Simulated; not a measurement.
System: SnO, space group Pmn2_1 (No. 31), 4 atoms in the cell.

```
Sn O
1.0
     3.35500    0.00000    0.00000
     0.00000    5.67410    0.00000
     0.00000    0.00000    4.22197
Sn O
2 2
Direct
  0.50000 0.76809 0.01314
  0.00000 0.23191 0.51314
  0.50000 0.10875 0.23686
  0.00000 0.89125 0.73686
```

Method: r2SCAN, built-in PAW, no spin polarisation, no spin-orbit coupling, 8×5×6 k mesh, 500 eV cutoff, Fermi-Dirac smearing of 0.05 eV.

Predict the main features of the band structure and density of states. The path is Γ–X–S–Y–Γ–Z–U–R–T–Z|Y–T|U–X|S–R.

A semiconductor. The gap along this path is 1.67 eV and indirect, from the valence-band top at Γ to the conduction-band bottom between Z and U; the smallest direct gap is 2.30 eV, between Z and U. The top valence level at Γ is a single band, not degenerate (spin aside). The top valence band spans 1.7 eV and the lowest conduction band 2.5 eV. The direct gaps are 4.19 eV at X, 3.05 eV at Γ and 3.79 eV at T.

The PAW data sets were made with another functional. LDA, GGA and most meta-GGA functionals understate gaps. The cell is at −3 GPa in this functional. The usual form of SnO is litharge (tetragonal). In reduced coordinates of the cell that was run, X is (−0.5, 0, 0), S is (−0.5, 0, −0.5), Y is (0, 0, −0.5), Z is (0, −0.5, 0), U is (−0.5, −0.5, 0), R is (−0.5, −0.5, −0.5) and T is (0, −0.5, −0.5).

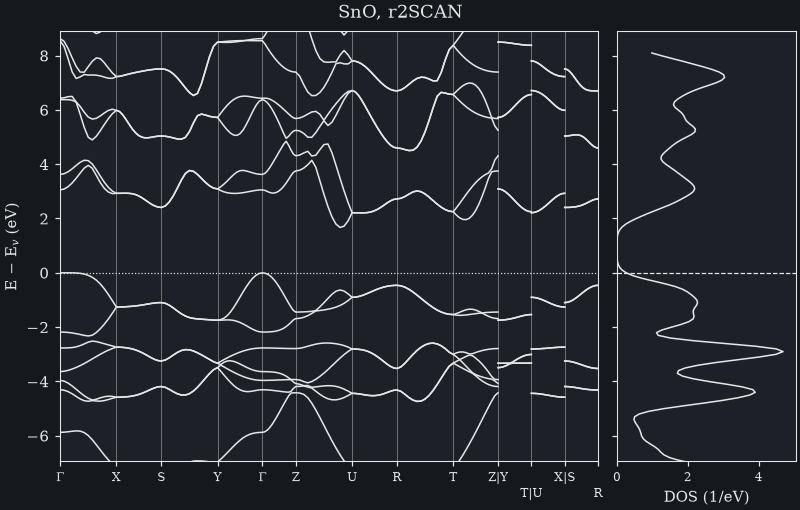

Band structure and density of states. Energies are counted from the top of the valence band. The DOS curve is built from the levels of the k mesh with Gaussians 0.55 eV wide, which also blur the band edges; ripples of that width can come from the mesh.

Timing: the r2SCAN band structure behind this (4 atoms in its input) took 26 s of wall time on 2 threads of AMD EPYC 7R13 (Zen 3), with a peak memory of 0.64 GiB. The command was `dft run input.yaml --threads 2 --pin off --max-ram 5632MiB --backend cpu --events-out ev --progress --plain --runs-dir out`. The host was shared, so the time is rough. The program was a development build.
